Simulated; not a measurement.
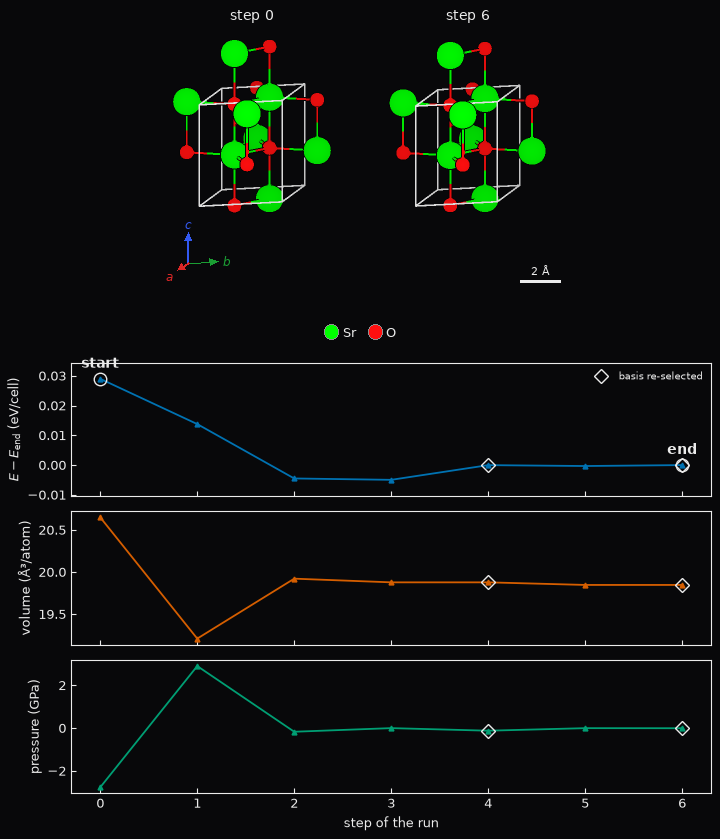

First and last geometry of a relaxation of a crystal of SrO (built on the database structure type), with the history of the run. A ball-and-stick model of the cell of the calculation, seen slightly off an axis.

Level of theory: DFT, PBEsol, plane waves, PAW.

The input:
```yaml
crystal:
  lattice:
    - [4.2895701727, 0.0, 0.0]
    - [-2.1447850864, 3.7148767409, 0.0]
    - [0.0, 0.0, 5.1831988183]
  atoms:
    - { symbol: Sr, position: [0.3333333333, 0.6666666667, 0.9375089395] }
    - { symbol: Sr, position: [0.6666666667, 0.3333333333, 0.4375089395] }
    - { symbol: O, position: [0.3333333333, 0.6666666667, 0.4374910605] }
    - { symbol: O, position: [0.6666666667, 0.3333333333, 0.9374910605] }
kpoints:
  mp_grid: { grid: [6, 6, 4] }
hamiltonian:
  xc: pbesol
scf:
  occupations: { method: fermi_dirac, width: 0.02 }
relax:
  f_tol: 0.005
  cell: {}
```

Launched with:
```bash
dft run input.yaml --threads 2 --pin off --max-ram 2211MiB --backend cpu --events-out ev --progress --plain --runs-dir out
```

> Read the history and describe the run.

It converged. Over 4 accepted moves (6 points after the start) the energy falls by 29.0 meV per cell of the calculation. All forces vanish by symmetry, so only the cell relaxes. The pressure goes from −2.77 to −0.01 GPa. At 2 points the geometry stayed and the basis and grid were re-selected for the new cell (energy shift of 4.9 meV per cell of the calculation at most each time). No atom moves by more than 0.005 Å relative to the cell. The volume changes by −3.9 %, with a = b 4.290 → 4.236 Å (−1.3 %), c 5.183 → 5.110 Å (−1.4 %). Among the contacts that change: Sr1–Sr2 3.585 → 3.537 Å, Sr1–O3 2.592 → 2.555 Å, Sr1–O4 2.477 → 2.445 Å. The space group stays P6_3/mmc (No. 194). The run took 2.3 s on 2 threads of AMD EPYC 9R45 96-Core Processor (Zen 5), with other jobs on the host, peak memory 0.41 GiB.

| step | E − E(0), meV/atom | pressure, GPa | volume, Å³/atom | note |
| --- | --- | --- | --- | --- |
| 0 | 0.00 | -2.77 | 20.649 |  |
| 1 | -3.80 | 2.90 | 19.210 |  |
| 2 | -8.37 | -0.17 | 19.921 |  |
| 3 | -8.48 | 0.00 | 19.878 |  |
| 4 | -7.25 | -0.12 | 19.878 | same geometry, new basis |
| 5 | -7.32 | 0.00 | 19.847 |  |
| 6 | -7.25 | -0.01 | 19.847 | same geometry, new basis |
